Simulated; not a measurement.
# C$_{16}$HSi$_{16}$ (charge +1): nudged elastic band (part 3 of 3)

C$_{16}$HSi$_{16}$ (defect cell, 33 atoms in the cell, total charge +1); DFT PBE, scalar-relativistic, plane waves, PAW, no spin polarisation; cutoff 420 eV, 2×2×2 k-mesh, Gaussian smearing of 0.02 eV. The structure derives from a Materials Project entry. It belongs to a series of runs on one base structure; here: climbing-image band for the jump of H by 2.82 A.

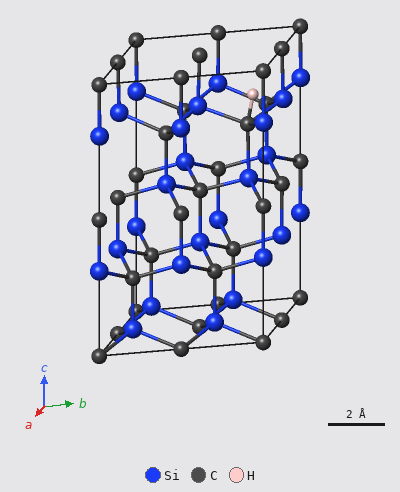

Figure 1. The structure as given in the input (ball-and-stick view of the cell of the calculation, seen slightly off an axis). An atom can appear more than once, as a periodic image.

## The last band as extended XYZ (Å, eV, eV/Å)
```
33
Lattice="3.0941 -5.3592 0.0000 -6.1882 0.0000 0.0000 0.0000 0.0000 -10.1293" Properties=species:S:1:pos:R:3:forces:R:3 image=0 energy=-14217.89248
Si   -0.0021   -1.7865   -0.6520    0.0002   0.0000   0.0001
Si    1.5408   -4.4689   -0.6378   -0.0001   0.0002   0.0001
Si   -3.0921   -1.7780   -0.6377   -0.0002   0.0002  -0.0001
Si   -1.5396   -4.4673   -0.6378    0.0001   0.0000  -0.0003
Si   -1.5564   -0.8934   -5.6823    0.0000   0.0002   0.0000
Si   -0.0061   -3.5793   -5.6817    0.0001  -0.0001   0.0000
Si   -4.6363   -0.8890   -5.6734    0.0000   0.0000   0.0000
Si   -3.1107   -3.5802   -5.6539    0.0001  -0.0003  -0.0004
Si   -1.5568   -2.6841   -3.1614   -0.0001   0.0000   0.0004
Si   -0.0010   -5.3588   -3.1540   -0.0001   0.0000   0.0000
Si   -4.6391   -2.6818   -3.1576    0.0000   0.0001   0.0000
Si   -3.0959   -5.3544   -3.1578    0.0000   0.0001   0.0002
Si   -1.4821   -2.6421   -8.2343   -0.0005   0.0003   0.0000
Si    0.0139   -5.3513   -8.2439   -0.0001   0.0002  -0.0003
Si   -4.7155   -2.6180   -8.2219    0.0005  -0.0003   0.0000
Si   -3.0779   -5.4506   -8.2226   -0.0005   0.0003   0.0002
C    -0.0035   -1.7872   -2.5561    0.0000  -0.0001  -0.0002
C     1.5473   -4.4647   -2.5359    0.0000   0.0000   0.0000
C    -3.0966   -1.7869   -2.5378    0.0001  -0.0001  -0.0001
C    -1.5495   -4.4663   -2.5380   -0.0001   0.0001   0.0000
C    -1.5437   -0.8845   -7.5887   -0.0004   0.0004   0.0001
C     0.0089   -3.5743   -7.5881   -0.0002  -0.0001   0.0001
C    -4.6189   -0.8800   -7.5800   -0.0002   0.0001   0.0001
C    -3.0734   -3.5621   -7.6705   -0.0004   0.0002   0.0004
C    -0.0054    0.0001   -5.0749   -0.0001  -0.0001  -0.0003
C     1.5427   -2.6819   -5.0743    0.0002  -0.0003   0.0000
C    -3.0952    0.0004   -5.0577    0.0000   0.0001  -0.0001
C    -1.5624   -2.6871   -5.0841    0.0000   0.0001   0.0000
C     0.0033   -0.0030  -10.1176   -0.0003  -0.0001   0.0001
C     1.5453   -2.6741  -10.1171   -0.0002   0.0001  -0.0003
C    -3.0924    0.0018  -10.1286    0.0001   0.0002   0.0001
C    -1.5430   -2.6766  -10.1247    0.0001   0.0001   0.0000
H    -3.2429   -3.6467   -8.7820    0.0020  -0.0015   0.0003
33
Lattice="3.0941 -5.3592 0.0000 -6.1882 0.0000 0.0000 0.0000 0.0000 -10.1293" Properties=species:S:1:pos:R:3:forces:R:3 image=1 energy=-14217.47710
Si   -0.0117   -1.7438   -0.6276    0.0005  -0.0037  -0.0048
Si    1.5039   -4.4246   -0.6456   -0.0071   0.0054  -0.0018
Si   -3.1054   -1.7586   -0.6381    0.0014  -0.0027   0.0011
Si   -1.5263   -4.4250   -0.6455    0.0009   0.0068  -0.0023
Si   -1.5715   -0.9066   -5.6634    0.0028   0.0037   0.0011
Si   -0.0121   -3.5811   -5.6831    0.0026  -0.0008  -0.0038
Si   -4.6400   -0.9061   -5.6628   -0.0008  -0.0007  -0.0034
Si   -3.1068   -3.5917   -5.6779    0.0077  -0.0026  -0.0112
Si   -1.5634   -2.6690   -3.1544   -0.0020   0.0016  -0.0009
Si   -0.0112   -5.3508   -3.1542   -0.0022  -0.0019  -0.0005
Si   -4.6483   -2.6688   -3.1540    0.0031   0.0021  -0.0032
Si   -3.1056   -5.3425   -3.1596    0.0009   0.0027  -0.0013
Si   -1.5324   -2.6805   -8.2314    0.0049   0.0023  -0.0089
Si   -0.0101   -5.3554   -8.2303   -0.0053  -0.0006  -0.0026
Si   -4.6785   -2.6802   -8.2312    0.0089  -0.0035  -0.0084
Si   -3.1038   -5.5035   -8.1079   -0.0115  -0.0124  -0.0302
C    -0.0118   -1.7618   -2.5327    0.0009   0.0020   0.0070
C     1.5360   -4.4536   -2.5340   -0.0002   0.0009   0.0027
C    -3.1057   -1.7751   -2.5350   -0.0002  -0.0014   0.0041
C    -1.5585   -4.4539   -2.5342   -0.0021   0.0013   0.0048
C    -1.5872   -0.9218   -7.5730   -0.0039  -0.0029   0.0066
C    -0.0110   -3.5812   -7.5918   -0.0027   0.0020  -0.0046
C    -4.6213   -0.9221   -7.5726    0.0023   0.0019   0.0069
C    -3.1050   -3.6130   -7.6872   -0.0090   0.0147   0.0076
C    -0.0119   -0.0105   -5.0703    0.0014   0.0008   0.0100
C     1.5394   -2.6927   -5.0666    0.0026  -0.0001   0.0018
C    -3.1056   -0.0015   -5.0510   -0.0011  -0.0007  -0.0044
C    -1.5641   -2.6931   -5.0670    0.0016   0.0005   0.0025
C    -0.0114    0.1013  -10.0649    0.0059  -0.0194   0.0031
C     1.5231   -2.6376  -10.1248   -0.0006   0.0008   0.0072
C    -3.1051    0.0189  -10.1227    0.0000   0.0021   0.0083
C    -1.5459   -2.6382  -10.1249   -0.0016   0.0053   0.0083
H    -3.1082   -4.1503   -9.0467    0.0022  -0.0037   0.0092
33
Lattice="3.0941 -5.3592 0.0000 -6.1882 0.0000 0.0000 0.0000 0.0000 -10.1293" Properties=species:S:1:pos:R:3:forces:R:3 image=2 energy=-14217.96776
Si   -0.0404   -1.7926   -0.5967    0.0066   0.0300  -0.0004
Si    1.4505   -4.4331   -0.7110    0.0000   0.0018   0.0134
Si   -3.1169   -1.7809   -0.6294    0.0008   0.0026  -0.0010
Si   -1.5180   -4.4377   -0.6539    0.0050   0.0042  -0.0047
Si   -1.5582   -0.9014   -5.6556   -0.0041  -0.0053  -0.0024
Si   -0.0073   -3.5741   -5.6694   -0.0025  -0.0040  -0.0015
Si   -4.6338   -0.9019   -5.6547   -0.0006  -0.0030   0.0032
Si   -3.1011   -3.5687   -5.6483   -0.0035  -0.0066   0.0071
Si   -1.5583   -2.6634   -3.1431   -0.0002   0.0003   0.0010
Si   -0.0179   -5.3585   -3.1666    0.0055  -0.0001   0.0022
Si   -4.6571   -2.6553   -3.1488   -0.0011  -0.0039   0.0022
Si   -3.1014   -5.3465   -3.1513   -0.0028   0.0003   0.0034
Si   -1.5496   -2.7038   -8.1969    0.0034   0.0045  -0.0045
Si    0.0113   -5.3580   -8.2112   -0.0040   0.0000  -0.0039
Si   -4.6518   -2.7054   -8.1972   -0.0069  -0.0010  -0.0052
Si   -3.0695   -5.4278   -8.0162   -0.0097  -0.0172   0.0207
C    -0.0153   -1.7589   -2.4936   -0.0021  -0.0086  -0.0102
C     1.5251   -4.4510   -2.5627    0.0014  -0.0057   0.0024
C    -3.1077   -1.7777   -2.5239   -0.0026  -0.0019  -0.0037
C    -1.5519   -4.4532   -2.5344   -0.0015  -0.0009  -0.0069
C    -1.5550   -0.9202   -7.5744   -0.0039  -0.0016  -0.0042
C    -0.0045   -3.5847   -7.5787   -0.0042  -0.0011   0.0013
C    -4.6040   -0.9274   -7.5729   -0.0024  -0.0023  -0.0029
C    -3.0965   -3.6020   -7.5679   -0.0073   0.0009  -0.0210
C    -0.0027   -0.0042   -5.0500   -0.0035  -0.0012  -0.0120
C     1.5356   -2.6778   -5.0405   -0.0040  -0.0041  -0.0043
C    -3.0992   -0.0007   -5.0519   -0.0012   0.0003   0.0019
C    -1.5506   -2.6794   -5.0380   -0.0031  -0.0037  -0.0049
C    -0.0046    0.0620  -10.1406   -0.0365  -0.0199   0.0075
C     1.5185   -2.6712  -10.1103   -0.0015  -0.0033  -0.0043
C    -3.1043   -0.0001  -10.1172    0.0020  -0.0048  -0.0034
C    -1.5731   -2.6721  -10.0989    0.0025  -0.0062  -0.0055
H    -3.4086   -4.4642   -9.4603    0.0820   0.0614   0.0404
33
Lattice="3.0941 -5.3592 0.0000 -6.1882 0.0000 0.0000 0.0000 0.0000 -10.1293" Properties=species:S:1:pos:R:3:forces:R:3 image=4 energy=-14217.96795
Si   -0.0088   -1.8249   -0.6552   -0.0026   0.0037   0.0014
Si    1.4711   -4.3976   -0.7112    0.0025  -0.0083   0.0167
Si   -3.1096   -1.7687   -0.6292    0.0008  -0.0017   0.0015
Si   -1.5608   -4.4273   -0.5965   -0.0142  -0.0144  -0.0007
Si   -1.5549   -0.8898   -5.6471    0.0053   0.0072  -0.0035
Si   -0.0032   -3.5664   -5.6689    0.0030   0.0056  -0.0042
Si   -4.6306   -0.8958   -5.6545    0.0028   0.0036   0.0015
Si   -3.0932   -3.5595   -5.6553    0.0028   0.0087  -0.0025
Si   -1.5672   -2.6783   -3.1429    0.0011   0.0034   0.0000
Si   -0.0295   -5.3575   -3.1484    0.0045   0.0032   0.0016
Si   -4.6510   -2.6647   -3.1669    0.0022  -0.0002   0.0036
Si   -3.1092   -5.3592   -3.1508    0.0005   0.0032   0.0006
Si   -1.5274   -2.6652   -8.1965   -0.0013  -0.0018  -0.0092
Si    0.0169   -5.3369   -8.1970   -0.0046   0.0060  -0.0080
Si   -4.6370   -2.6898   -8.2110   -0.0026   0.0052  -0.0056
Si   -3.0236   -5.3456   -8.0142    0.0108   0.0129   0.0054
C    -0.0138   -1.7890   -2.5352    0.0020   0.0024  -0.0039
C     1.5225   -4.4541   -2.5630    0.0060  -0.0011   0.0050
C    -3.1088   -1.7790   -2.5237    0.0010   0.0020  -0.0048
C    -1.5787   -4.4663   -2.4934    0.0047   0.0028  -0.0099
C    -1.5238   -0.8766   -7.5670    0.0004   0.0044  -0.0253
C     0.0077   -3.5629   -7.5781    0.0009   0.0056  -0.0013
C    -4.5936   -0.9081   -7.5729   -0.0007   0.0069  -0.0045
C    -3.0750   -3.5522   -7.5741   -0.0024   0.0092  -0.0039
C     0.0017    0.0039   -5.0496    0.0004   0.0059  -0.0120
C     1.5446   -2.6754   -5.0519   -0.0005   0.0028   0.0010
C    -3.1023    0.0086   -5.0400    0.0030   0.0062  -0.0055
C    -1.5498   -2.6774   -5.0377    0.0030   0.0063  -0.0052
C    -0.0545   -0.0240  -10.1440   -0.0047   0.0059   0.0091
C     1.5426   -2.6698  -10.1172    0.0006   0.0044  -0.0022
C    -3.1144    0.0213  -10.1101   -0.0016   0.0013  -0.0047
C    -1.5653   -2.6596  -10.0987    0.0047  -0.0019  -0.0068
H    -4.0220   -5.5396   -9.4639   -0.0279  -0.0994   0.0760
33
Lattice="3.0941 -5.3592 0.0000 -6.1882 0.0000 0.0000 0.0000 0.0000 -10.1293" Properties=species:S:1:pos:R:3:forces:R:3 image=5 energy=-14217.47766
Si   -0.0257   -1.8270   -0.6469   -0.0016  -0.0127  -0.0065
Si    1.4891   -4.4492   -0.6449   -0.0182   0.0118  -0.0178
Si   -3.1236   -1.7908   -0.6381   -0.0019   0.0001  -0.0024
Si   -1.5892   -4.4791   -0.6261    0.0103   0.0124  -0.0100
Si   -1.5358   -0.8737   -5.6793   -0.0091  -0.0036   0.0066
Si    0.0018   -3.5578   -5.6834   -0.0021  -0.0049  -0.0026
Si   -4.6289   -0.8859   -5.6635   -0.0028  -0.0013  -0.0006
Si   -3.0948   -3.5440   -5.6628   -0.0025  -0.0055  -0.0008
Si   -1.5638   -2.6706   -3.1545   -0.0056  -0.0033   0.0018
Si   -0.0116   -5.3578   -3.1544   -0.0063  -0.0053  -0.0016
Si   -4.6531   -2.6728   -3.1546   -0.0033  -0.0015  -0.0028
Si   -3.1136   -5.3565   -3.1593   -0.0037  -0.0048  -0.0087
Si   -1.5410   -2.6921   -8.2307    0.0031   0.0121   0.0086
Si   -0.0180   -5.3269   -8.2310    0.0040  -0.0072   0.0096
Si   -4.6526   -2.6698   -8.2304    0.0022   0.0002   0.0082
Si   -2.9799   -5.2756   -8.1059    0.0118  -0.0185   0.0239
C    -0.0159   -1.7817   -2.5344   -0.0011  -0.0027   0.0037
C     1.5316   -4.4612   -2.5335   -0.0031  -0.0016   0.0026
C    -3.1086   -1.7813   -2.5348   -0.0015  -0.0012   0.0024
C    -1.5734   -4.4682   -2.5311   -0.0070  -0.0034   0.0088
C    -1.5210   -0.8649   -7.6823    0.0144   0.0105   0.0177
C     0.0002   -3.5586   -7.5925   -0.0022   0.0008   0.0021
C    -4.6100   -0.8929   -7.5739    0.0090   0.0013   0.0096
C    -3.0928   -3.5213   -7.5732    0.0074   0.0076   0.0090
C     0.0037    0.0164   -5.0697   -0.0026  -0.0017   0.0072
C     1.5430   -2.6672   -5.0515   -0.0011  -0.0028   0.0029
C    -3.0852    0.0135   -5.0668   -0.0042  -0.0003   0.0071
C    -1.5432   -2.6586   -5.0663   -0.0009  -0.0036   0.0058
C    -0.0969   -0.0432  -10.0636   -0.0129  -0.0153   0.0197
C     1.5249   -2.6790  -10.1225   -0.0039  -0.0044   0.0008
C    -3.1417   -0.0009  -10.1240   -0.0113  -0.0033   0.0001
C    -1.5830   -2.7027  -10.1243   -0.0072  -0.0068   0.0018
H    -4.1330   -5.9637   -9.0566    0.0538   0.0588  -0.1059
33
Lattice="3.0941 -5.3592 0.0000 -6.1882 0.0000 0.0000 0.0000 0.0000 -10.1293" Properties=species:S:1:pos:R:3:forces:R:3 image=6 energy=-14217.89248
Si    0.0048   -1.7922   -0.6378    0.0000  -0.0001  -0.0003
Si    1.5465   -4.4591   -0.6378   -0.0002  -0.0001   0.0001
Si   -3.1004   -1.7923   -0.6377   -0.0002   0.0001  -0.0001
Si   -1.5480   -4.4641   -0.6520    0.0001  -0.0001   0.0001
Si   -1.5489   -0.8752   -5.6539    0.0004   0.0001  -0.0004
Si    0.0026   -3.5643   -5.6817    0.0002   0.0000   0.0000
Si   -4.6424   -0.8995   -5.6734    0.0000   0.0000   0.0000
Si   -3.0987   -3.5646   -5.6823   -0.0001  -0.0001   0.0000
Si   -1.5480   -2.6689   -3.1614   -0.0001   0.0001   0.0004
Si    0.0030   -5.3598   -3.1576   -0.0001   0.0000   0.0001
Si   -4.6420   -2.6789   -3.1540   -0.0001   0.0001   0.0000
Si   -3.0991   -5.3600   -3.1578   -0.0001   0.0000   0.0002
Si   -1.5470   -2.7546   -8.2343   -0.0005   0.0002   0.0000
Si   -0.0905   -5.3256   -8.2219    0.0005  -0.0003   0.0000
Si   -4.6411   -2.6955   -8.2439   -0.0002  -0.0001  -0.0003
Si   -3.0068   -5.3275   -8.2226   -0.0005   0.0003   0.0002
C    -0.0009   -1.7841   -2.5380   -0.0002   0.0000   0.0000
C     1.5461   -4.4668   -2.5359    0.0000   0.0000   0.0000
C    -3.0949   -1.7840   -2.5378    0.0002   0.0000  -0.0001
C    -1.5481   -4.4626   -2.5561    0.0001   0.0000  -0.0002
C    -1.5459   -0.9164   -7.6705   -0.0003   0.0002   0.0004
C     0.0057   -3.5797   -7.5881    0.0000   0.0002   0.0001
C    -4.6415   -0.9191   -7.5800   -0.0002   0.0001   0.0001
C    -3.1000   -3.5801   -7.5887   -0.0005   0.0002   0.0001
C    -0.0028    0.0046   -5.0749    0.0000   0.0001  -0.0003
C     1.5462   -2.6788   -5.0577   -0.0001  -0.0001  -0.0001
C    -3.0943    0.0050   -5.0743    0.0004   0.0000   0.0000
C    -1.5482   -2.6625   -5.0841    0.0000  -0.0001   0.0000
C     0.0042   -0.0014  -10.1176    0.0000   0.0003   0.0001
C     1.5464   -2.6820  -10.1286   -0.0001  -0.0002   0.0001
C    -3.0997   -0.0012  -10.1171   -0.0002   0.0001  -0.0003
C    -1.5477   -2.6846  -10.1247   -0.0001  -0.0001   0.0000
H    -4.6516   -6.0866   -8.7820    0.0023  -0.0009   0.0003
```

## Summary

| quantity | value |
| --- | --- |
| outcome | converged |
| highest image above the start | 0.415 eV |
| highest image above the end | 0.415 eV |
| electrons treated | 128 |
| wall time | 9.7 min (CPU time 25 min) |
| peak memory | 2 GiB |

## Remarks

The cell is charged and computed with a neutralising background, so its energy and pressure depend on the cell and aren't those of a real crystal. Whether the highest image is a saddle point, and of what order, was not checked.
